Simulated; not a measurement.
System: TiSi, space group Pnma (No. 62).

The given structure:
```yaml
crystal:
  lattice:
    - [6.45181, 0.00000, 0.00000]
    - [0.00000, 3.62244, 0.00000]
    - [0.00000, 0.00000, 4.96380]
  atoms:
    - { symbol: Ti, position: [0.67611, 0.25000, 0.37059] }
    - { symbol: Ti, position: [0.32389, 0.75000, 0.62941] }
    - { symbol: Ti, position: [0.82389, 0.75000, 0.87059] }
    - { symbol: Ti, position: [0.17611, 0.25000, 0.12941] }
    - { symbol: Si, position: [0.54412, 0.25000, 0.85363] }
    - { symbol: Si, position: [0.45588, 0.75000, 0.14637] }
    - { symbol: Si, position: [0.95588, 0.75000, 0.35363] }
    - { symbol: Si, position: [0.04412, 0.25000, 0.64637] }
```

Displacement pattern for amplitude 1 (x, y, z for each atom, in the order of the cell):
```
atom      x     y      z
 Ti1   0.26  0.00   0.97
 Ti2  -0.26  0.00  -0.97
 Ti3  -0.26  0.00   0.97
 Ti4   0.26  0.00  -0.97
 Si5  -0.77  0.00   0.10
 Si6   0.77  0.00  -0.10
 Si7   0.77  0.00   0.10
 Si8  -0.77  0.00  -0.10
```

Method: a normal mode of the cell frozen into a crystal at growing amplitude, by plane-wave density functional theory with PAW datasets, free energies less that of the undisturbed cell; scalar-relativistic. Level: PBEsol, no spin polarisation.

- wave cutoff: 420 eV
- k mesh: 6×12×8
- occupations: Gaussian
- smearing width: 0.15 eV
- k shift: (0, 0, 0) (mesh steps)
- start: relaxed

Predict the energy change against mode amplitude. The mode amplitude takes the values −0.3000, −0.2250, −0.1500, −0.0750, 0.0000, 0.0750, 0.1500, 0.2250, 0.2625, 0.3000 Å.

The energy rises on both sides of the starting structure, which is therefore the lowest of these points. The energy change is 2733.8 meV/cell at mode amplitude −0.3000 Å and 2998.1 meV/cell at 0.3000 Å; the lowest computed point is at mode amplitude 0.0000 Å (0.0 meV/cell). The harmonic force constant k (E = k x²/2 near the start) is 62.4 eV/Å². The phonon wavenumber is 256 cm⁻¹.

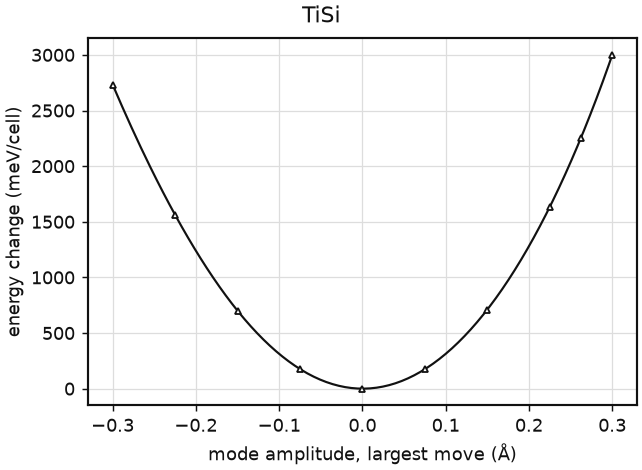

Time and hardware: 10 of the runs behind this (PBEsol single point; inputs of 8 atoms) took 20 to 28 s of wall time each (median 20 s), on 2 threads of Intel Xeon Platinum 8259CL (Skylake/Cascade Lake). Launch command: `dft run input.yaml --threads 2 --pin off --max-ram 5120MiB --backend cpu --events-out ev --progress --plain --runs-dir out`. The hosts were shared, so the times are rough. The program was a development build.
